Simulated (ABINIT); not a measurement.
**Geometry relaxation of MoPt (part 1 of 3)**

System: MoPt (2 atoms in the cell).
Method: Kohn-Sham DFT of a periodic cell, AM05, JTH PAW PBE v2.0, no spin polarisation (ABINIT 10.8.3).

The structure derives from a Materials Project entry.

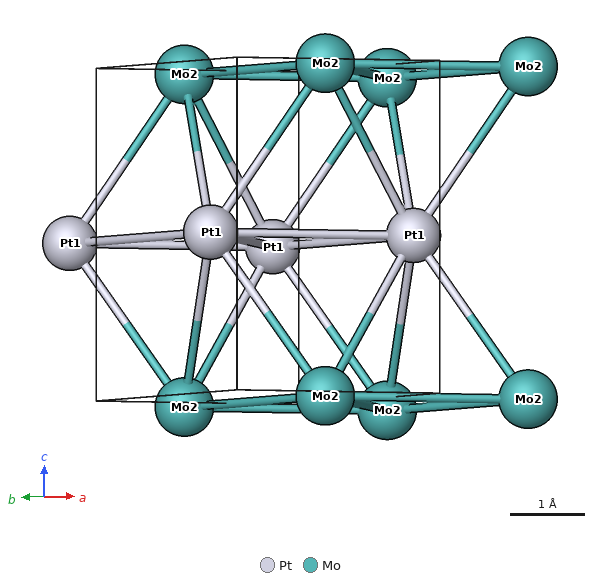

Fig. 1: The input geometry (ball-and-stick view of the cell of the calculation, repeated 2 × 2 × 1, seen at an oblique angle; atoms are numbered from 1 in the order of the input). An atom can appear more than once, as a periodic image.

**The input**
```
# Pseudopotentials
pp_dirpath "./"
pseudos "Pt.GGA_PBE-JTH.xml, Mo.GGA_PBE-JTH.xml"

# Structure
acell 5.3318145023 5.3318145022 8.5549564621
rprim
     1.0000000000     0.0000000000     0.0000000000
    -0.5000000000     0.8660254038     0.0000000000
     0.0000000000     0.0000000000     1.0000000000
ntypat 2
znucl 78 42
natom 2
typat 1 2
xred
     0.3333333333     0.6666666667     0.5000000000
     0.6666666667     0.3333333333     0.0000000000
chkprim 0
chksymtnons 0
tolsym 1.0e-6

# Plane-wave basis
ecut 517.016339 eV
pawecutdg 38.0
pawxcdev 0
pawovlp -1

# k points
kptopt 1
ngkpt 11 11 6
nshiftk 1
shiftk 0.0 0.0 0.0

# Exchange and correlation
ixc -120135

# Bands and occupations
nband 16
occopt 3
tsmear 0.05 eV

# SCF cycle
nstep 100
tolvrs 1.0e-9

# Output
iomode 3
prtwf 0
prtden 0
prteig 0
prtebands 0
enunit 2

# Relaxation
ionmov 2
ntime 60
tolmxf 5.0e-5
optcell 2
dilatmx 1.08
ecutsm 0.5
```

Machine: 1 thread of Arm Neoverse V2, 24 GiB of memory available, shared host.

Run as:
```bash
abinit run.abi > log 2>&1
```

**The program's output**
```
.Version 10.8.3 of ABINIT
 Symmetries : space group P-6 m 2 (#187); Bravais hP (primitive hexag.)
================================================================================
 Values of the parameters that define the memory need of the present run
     intxc =       0    ionmov =       2      iscf =      17    lmnmax =      18
     lnmax =       6     mgfft =      40  mpssoang =       3    mqgrid =    3001
     natom =       2  nloc_mem =       2    nspden =       1   nspinor =       1
    nsppol =       1      nsym =      12    n1xccc =       1    ntypat =       2
    occopt =       3   xclevel =       2
       mpw =        1063          nfft =       23040          nkpt =          64
 PAW method is used; the additional fine FFT grid is defined by:
   mgfftf=        54    nfftf =     55296
================================================================================
================================================================================

--------------------------------------------------------------------------------
------------- Echo of variables that govern the present computation ------------
--------------------------------------------------------------------------------
 -outvars: echo values of preprocessed input variables --------
            acell      5.3318145023E+00  5.3318145022E+00  8.5549564621E+00 Bohr
              amu      1.95080000E+02  9.59400000E+01
          chkprim           0
      chksymtnons           0
          dilatmx      1.08000000E+00
             ecut      1.90000000E+01 Hartree
           ecutsm      5.00000000E-01 Hartree
           enunit           2
           ionmov           2
                       outvar_i_n : Printing only first  50 k-points.
              ixc     -120135
                       outvar_i_n : Printing only first  50 k-points.
         kptrlatt       11    0    0      0   11    0      0    0    6
          kptrlen      5.13297388E+01
            natom           2
            nband          16
            ngfft          24      24      40
          ngfftdg          32      32      54
             nkpt          64
            nstep         100
             nsym          12
            ntime          60
           ntypat           2
                       prtocc : prtvol=0, do not print more k-points.
           occopt           3
          optcell           2
        pawecutdg      3.80000000E+01 Hartree
          pawovlp     -1.0000000000E+00
         pawxcdev           0
           prtden           0
        prtebands           0
           prteig           0
            prtwf           0
            rprim      1.0000000000E+00  0.0000000000E+00  0.0000000000E+00
                      -5.0000000000E-01  8.6602540380E-01  0.0000000000E+00
                       0.0000000000E+00  0.0000000000E+00  1.0000000000E+00
          spgroup         187
           tolsym      1.00000000E-06
           tolvrs      1.00000000E-09
           tsmear      1.83746611E-03 Hartree
            typat      1  2
           useylm           1
                       outvars : Printing only first  50 k-points.
           xangst     -1.2343451967E-10  1.6289791923E+00  2.2635439985E+00
                       1.4107373626E+00  8.1448959621E-01  0.0000000000E+00
            xcart     -2.3325743666E-10  3.0783245383E+00  4.2774782310E+00
                       2.6659072509E+00  1.5391622692E+00  0.0000000000E+00
             xred      3.3333333330E-01  6.6666666670E-01  5.0000000000E-01
                       6.6666666663E-01  3.3333333337E-01  0.0000000000E+00
            znucl       78.00000   42.00000

================================================================================

 chkinp: Checking input parameters for consistency.

================================================================================
== DATASET  1 ==================================================================

--- !DatasetInfo
iteration_state: {dtset: 1, }
dimensions: {natom: 2, nkpt: 64, mband: 16, nsppol: 1, nspinor: 1, nspden: 1, mpw: 1063, }
cutoff_energies: {ecut:  19.0, pawecutdg:  38.0, }
electrons: {nelect:   2.40000000E+01, charge:   0.00000000E+00, occopt:   3.00000000E+00, tsmear:   1.83746611E-03, }
meta: {optdriver: 0, ionmov: 2, optcell: 2, iscf: 17, paral_kgb: 0, }
...

 Real(R)+Recip(G) space primitive vectors, cartesian coordinates (Bohr,Bohr^-1):
 R(1)=  5.3318145  0.0000000  0.0000000  G(1)=  0.1875534  0.1082840  0.0000000
 R(2)= -2.6659073  4.6174868  0.0000000  G(2)=  0.0000000  0.2165680  0.0000000
 R(3)=  0.0000000  0.0000000  8.5549565  G(3)=  0.0000000  0.0000000  0.1168913
 Unit cell volume ucvol=  2.1061946E+02 bohr^3
 Angles (23,13,12)=  9.00000000E+01  9.00000000E+01  1.20000000E+02 degrees

 Coarse grid specifications (used for wave-functions):

 getcut: wavevector=  0.0000  0.0000  0.0000  ngfft=  24  24  40
         ecut(hartree)=     22.162   => boxcut(ratio)=   2.12408

 Fine grid specifications (used for densities):

 getcut: wavevector=  0.0000  0.0000  0.0000  ngfft=  32  32  54
         ecut(hartree)=     44.323   => boxcut(ratio)=   2.00260

--- Pseudopotential description ------------------------------------------------
- pspini: atom type   1  psp file is ./Pt.GGA_PBE-JTH.xml
 Pseudopotential format is: paw10
 basis_size (lnmax)=  6 (lmn_size= 18), orbitals=   0   0   1   1   2   2
 Spheres core radius: rc_sph= 2.51621648
 Shapefunction is SIN type: shapef(r)=[sin(pi*r/rshp)/(pi*r/rshp)]**2
 Radius for shape functions =  2.25451594
 Compensation charge density is not taken into account in XC energy/potential

- pspini: atom type   2  psp file is ./Mo.GGA_PBE-JTH.xml
 Pseudopotential format is: paw10
 basis_size (lnmax)=  6 (lmn_size= 18), orbitals=   0   0   1   1   2   2
 Spheres core radius: rc_sph= 2.20740211
 Shapefunction is SIN type: shapef(r)=[sin(pi*r/rshp)/(pi*r/rshp)]**2
 Radius for shape functions =  1.91008465
 Compensation charge density is not taken into account in XC energy/potential

   1.43039581E+03                                ecore*ucvol(ha*bohr**3)
--------------------------------------------------------------------------------

================================================================================

=== [ionmov= 2] Broyden-Fletcher-Goldfarb-Shanno method (forces)
================================================================================

--- Iteration: ( 1/60) Internal Cycle: (1/1)
--------------------------------------------------------------------------------

---SELF-CONSISTENT-FIELD CONVERGENCE--------------------------------------------

--- !BeginCycle
iteration_state: {dtset: 1, itime: 1, icycle: 1, }
solver: {iscf: 17, nstep: 100, nline: 4, wfoptalg: 10, }
tolerances: {tolvrs: 1.00E-09, }
...

     iter   Etot(hartree)      deltaE(h)  residm     nres2
 ETOT  1  -95.513860754373    -9.551E+01 6.914E-01 2.259E+01
 ETOT  2  -96.041973142401    -5.281E-01 6.574E-02 3.640E+01
 ETOT  3  -95.876813611675     1.652E-01 1.703E-02 1.697E+00
 ETOT  4  -95.892897252337    -1.608E-02 3.405E-03 4.485E-01
 ETOT  5  -95.894334748562    -1.437E-03 1.820E-03 2.314E-01
 ETOT  6  -95.894329668702     5.080E-06 7.880E-04 4.696E-02
 ETOT  7  -95.894470330661    -1.407E-04 5.780E-04 1.090E-02
 ETOT  8  -95.894468299513     2.031E-06 4.126E-04 1.192E-03
 ETOT  9  -95.894471017687    -2.718E-06 2.374E-04 7.366E-04
 ETOT 10  -95.894469548499     1.469E-06 1.960E-04 1.367E-04
 ETOT 11  -95.894469571589    -2.309E-08 1.021E-04 4.804E-05
 ETOT 12  -95.894469471260     1.003E-07 8.745E-05 5.899E-06
 ETOT 13  -95.894469497118    -2.586E-08 4.447E-05 6.813E-08
 ETOT 14  -95.894469498138    -1.020E-09 4.254E-05 1.080E-08
 ETOT 15  -95.894469498246    -1.082E-10 2.658E-05 1.961E-09
 ETOT 16  -95.894469498256    -9.692E-12 2.983E-05 7.624E-10

 At SCF step   16       nres2   =  7.62E-10 < tolvrs=  1.00E-09 =>converged.

 Cartesian components of stress tensor (hartree/bohr^3)
  sigma(1 1)=  4.06632656E-04  sigma(3 2)=  0.00000000E+00
  sigma(2 2)=  4.06632656E-04  sigma(3 1)=  0.00000000E+00
  sigma(3 3)=  3.83967578E-04  sigma(2 1)= -3.53556687E-13

--- !ResultsGS
iteration_state: {dtset: 1, itime: 1, icycle: 1, }
comment   : Summary of ground state results
lattice_vectors:
- [  5.3318145,   0.0000000,   0.0000000, ]
- [ -2.6659073,   4.6174868,   0.0000000, ]
- [  0.0000000,   0.0000000,   8.5549565, ]
lattice_lengths: [   5.33181,    5.33181,    8.55496, ]
lattice_angles: [ 90.000,  90.000, 120.000, ] # degrees, (23, 13, 12)
lattice_volume:   2.1061946E+02
convergence: {deltae: -9.692E-12, res2:  7.624E-10, residm:  2.983E-05, diffor: null, }
etotal    :  -9.58944695E+01
entropy   :   0.00000000E+00
fermie    :   4.14956552E-01
cartesian_stress_tensor: # hartree/bohr^3
- [  4.06632656E-04,  -3.53556687E-13,   0.00000000E+00, ]
- [ -3.53556687E-13,   4.06632656E-04,   0.00000000E+00, ]
- [  0.00000000E+00,   0.00000000E+00,   3.83967578E-04, ]
pressure_GPa:  -1.1741E+01
xred      :
- [  3.3333E-01,   6.6667E-01,   5.0000E-01, Pt]
- [  6.6667E-01,   3.3333E-01,   0.0000E+00, Mo]
cartesian_forces: # hartree/bohr
- [  2.52507399E-29,  -1.45785215E-29,  -0.00000000E+00, ]
- [ -2.52507399E-29,   1.45785215E-29,  -0.00000000E+00, ]
force_length_stats: {min:   2.91570429E-29, max:   2.91570429E-29, mean:   2.91570429E-29, }
...

 Integrated electronic density in atomic spheres:
 ------------------------------------------------
 Atom  Sphere_radius  Integrated_density
    1        2.51622          8.65178946
    2        2.20740         11.21687845

---OUTPUT-----------------------------------------------------------------------

 Cartesian coordinates (xcart) [bohr]
 -2.33257436661301E-10  3.07832453832355E+00  4.27747823105000E+00
  2.66590725090008E+00  1.53916226923873E+00  0.00000000000000E+00
 Reduced coordinates (xred)
  3.33333333300000E-01  6.66666666700000E-01  5.00000000000000E-01
  6.66666666633334E-01  3.33333333366667E-01  0.00000000000000E+00
 Cartesian forces (fcart) [Ha/bohr]; max,rms= 2.52507E-29 1.68338E-29 (free atoms)
  2.52507398934533E-29 -1.45785214750074E-29 -0.00000000000000E+00
 -2.52507398934533E-29  1.45785214750074E-29 -0.00000000000000E+00
 Gradient of E wrt nuclear positions in reduced coordinates (gred)
 -1.34632261157719E-28  1.34632261157719E-28 -0.00000000000000E+00
  1.34632261157719E-28 -1.34632261157719E-28 -0.00000000000000E+00
 Scale of Primitive Cell (acell) [bohr]
  5.33181450230000E+00  5.33181450220000E+00  8.55495646210000E+00
 Real space primitive translations (rprimd) [bohr]
  5.33181450230000E+00  0.00000000000000E+00  0.00000000000000E+00
 -2.66590725110000E+00  4.61748680725445E+00  0.00000000000000E+00
  0.00000000000000E+00  0.00000000000000E+00  8.55495646210000E+00
 Unitary Cell Volume (ucvol) [Bohr^3]=  2.10619461733157E+02
 Angles (23,13,12)= [degrees]
  9.00000000000000E+01  9.00000000000000E+01  1.19999999999554E+02
 Lengths [Bohr]
  5.33181450230000E+00  5.33181450227185E+00  8.55495646210000E+00
 Stress tensor in cartesian coordinates (strten) [Ha/bohr^3]
  4.06632656190418E-04 -3.53556687057449E-13  0.00000000000000E+00
 -3.53556687057449E-13  4.06632656241794E-04  0.00000000000000E+00
  0.00000000000000E+00  0.00000000000000E+00  3.83967577931785E-04
 Total energy (etotal) [Ha]= -9.58944694982559E+01

--- Iteration: ( 2/60) Internal Cycle: (1/1)
--------------------------------------------------------------------------------

---SELF-CONSISTENT-FIELD CONVERGENCE--------------------------------------------

--- !BeginCycle
iteration_state: {dtset: 1, itime: 2, icycle: 1, }
solver: {iscf: 17, nstep: 100, nline: 4, wfoptalg: 10, }
tolerances: {tolvrs: 1.00E-09, }
...

     iter   Etot(hartree)      deltaE(h)  residm     nres2
 ETOT  1  -95.922828763145    -9.592E+01 3.984E+03 1.323E+01
 ETOT  2  -95.992771343460    -6.994E-02 7.303E+01 2.957E+01
 ETOT  3  -95.885977389262     1.068E-01 1.372E+00 4.834E-01
 ETOT  4  -95.896453029036    -1.048E-02 4.246E-02 3.086E-01
 ETOT  5  -95.896727266072    -2.742E-04 6.578E-03 2.791E-01
 ETOT  6  -95.896413056400     3.142E-04 4.515E-03 9.191E-02
 ETOT  7  -95.896287994101     1.251E-04 1.902E-03 8.051E-03
 ETOT  8  -95.896292326946    -4.333E-06 5.718E-04 1.910E-03
 ETOT  9  -95.896301367942    -9.041E-06 2.001E-04 2.678E-03
 ETOT 10  -95.896294037428     7.331E-06 2.660E-05 1.434E-04
 ETOT 11  -95.896294077211    -3.978E-08 7.939E-06 4.008E-06
 ETOT 12  -95.896294112956    -3.575E-08 5.467E-06 3.884E-06
 ETOT 13  -95.896294102617     1.034E-08 3.364E-06 4.756E-08
 ETOT 14  -95.896294103529    -9.121E-10 2.346E-06 3.161E-09
 ETOT 15  -95.896294103623    -9.355E-11 2.323E-06 1.418E-08
 ETOT 16  -95.896294103594     2.835E-11 1.486E-06 1.535E-10

 At SCF step   16       nres2   =  1.53E-10 < tolvrs=  1.00E-09 =>converged.

 Cartesian components of stress tensor (hartree/bohr^3)
  sigma(1 1)=  9.15551555E-05  sigma(3 2)=  0.00000000E+00
  sigma(2 2)=  9.15551555E-05  sigma(3 1)=  0.00000000E+00
  sigma(3 3)=  4.55645081E-05  sigma(2 1)= -3.76327437E-13

--- !ResultsGS
iteration_state: {dtset: 1, itime: 2, icycle: 1, }
comment   : Summary of ground state results
lattice_vectors:
- [  5.2667718,   0.0000000,   0.0000000, ]
- [ -2.6333859,   4.5611582,   0.0000000, ]
- [  0.0000000,   0.0000000,   8.4564117, ]
lattice_lengths: [   5.26677,    5.26677,    8.45641, ]
lattice_angles: [ 90.000,  90.000, 120.000, ] # degrees, (23, 13, 12)
lattice_volume:   2.0314482E+02
convergence: {deltae:  2.835E-11, res2:  1.535E-10, residm:  1.486E-06, diffor: null, }
etotal    :  -9.58962941E+01
entropy   :   0.00000000E+00
fermie    :   4.37718478E-01
cartesian_stress_tensor: # hartree/bohr^3
- [  9.15551555E-05,  -3.76327437E-13,   0.00000000E+00, ]
- [ -3.76327437E-13,   9.15551555E-05,   0.00000000E+00, ]
- [  0.00000000E+00,   0.00000000E+00,   4.55645081E-05, ]
pressure_GPa:  -2.2426E+00
xred      :
- [  3.3333E-01,   6.6667E-01,   5.0000E-01, Pt]
- [  6.6667E-01,   3.3333E-01,   0.0000E+00, Mo]
cartesian_forces: # hartree/bohr
- [ -0.00000000E+00,   2.95171217E-29,  -0.00000000E+00, ]
- [ -0.00000000E+00,  -2.95171217E-29,  -0.00000000E+00, ]
force_length_stats: {min:   2.95171217E-29, max:   2.95171217E-29, mean:   2.95171217E-29, }
...

 Integrated electronic density in atomic spheres:
 ------------------------------------------------
 Atom  Sphere_radius  Integrated_density
    1        2.51622          8.72066968
    2        2.20740         11.27487872

---OUTPUT-----------------------------------------------------------------------

 Cartesian coordinates (xcart) [bohr]
 -2.30411746486686E-10  3.04077211981214E+00  4.22820584236903E+00
  2.63338590250030E+00  1.52038605998209E+00  0.00000000000000E+00
 Reduced coordinates (xred)
  3.33333333300000E-01  6.66666666700000E-01  5.00000000000000E-01
  6.66666666633334E-01  3.33333333366667E-01  0.00000000000000E+00
 Cartesian forces (fcart) [Ha/bohr]; max,rms= 2.95171E-29 1.70417E-29 (free atoms)
 -0.00000000000000E+00  2.95171217177056E-29 -0.00000000000000E+00
 -0.00000000000000E+00 -2.95171217177056E-29 -0.00000000000000E+00
 Gradient of E wrt nuclear positions in reduced coordinates (gred)
 -0.00000000000000E+00 -1.34632261157719E-28 -0.00000000000000E+00
  0.00000000000000E+00  1.34632261157719E-28  0.00000000000000E+00
 Scale of Primitive Cell (acell) [bohr]
  5.26677180549435E+00  5.26677180546654E+00  8.45641168473806E+00
 Real space primitive translations (rprimd) [bohr]
  5.26677180549435E+00  0.00000000000000E+00  0.00000000000000E+00
 -2.63338590269778E+00  4.56115817949015E+00  0.00000000000000E+00
  0.00000000000000E+00  0.00000000000000E+00  8.45641168473806E+00
 Unitary Cell Volume (ucvol) [Bohr^3]=  2.03144820291239E+02
 Angles (23,13,12)= [degrees]
  9.00000000000000E+01  9.00000000000000E+01  1.19999999999554E+02
 Lengths [Bohr]
  5.26677180549435E+00  5.26677180546654E+00  8.45641168473806E+00
 Stress tensor in cartesian coordinates (strten) [Ha/bohr^3]
  9.15551554745431E-05 -3.76327436578384E-13  0.00000000000000E+00
 -3.76327436578384E-13  9.15551555292146E-05  0.00000000000000E+00
  0.00000000000000E+00  0.00000000000000E+00  4.55645081471265E-05
 Total energy (etotal) [Ha]= -9.58962941035945E+01

 Difference of energy with previous step (new-old):
           Absolute (Ha)=-1.82461E-03
           Relative     =-1.90270E-05

--- Iteration: ( 3/60) Internal Cycle: (1/1)
--------------------------------------------------------------------------------

---SELF-CONSISTENT-FIELD CONVERGENCE--------------------------------------------

--- !BeginCycle
iteration_state: {dtset: 1, itime: 3, icycle: 1, }
solver: {iscf: 17, nstep: 100, nline: 4, wfoptalg: 10, }
tolerances: {tolvrs: 1.00E-09, }
...
```

The AM05 cell relaxation behind this (2 atoms in its input) took 3.1 min on one thread of Arm Neoverse V2. The machine was shared with other jobs.
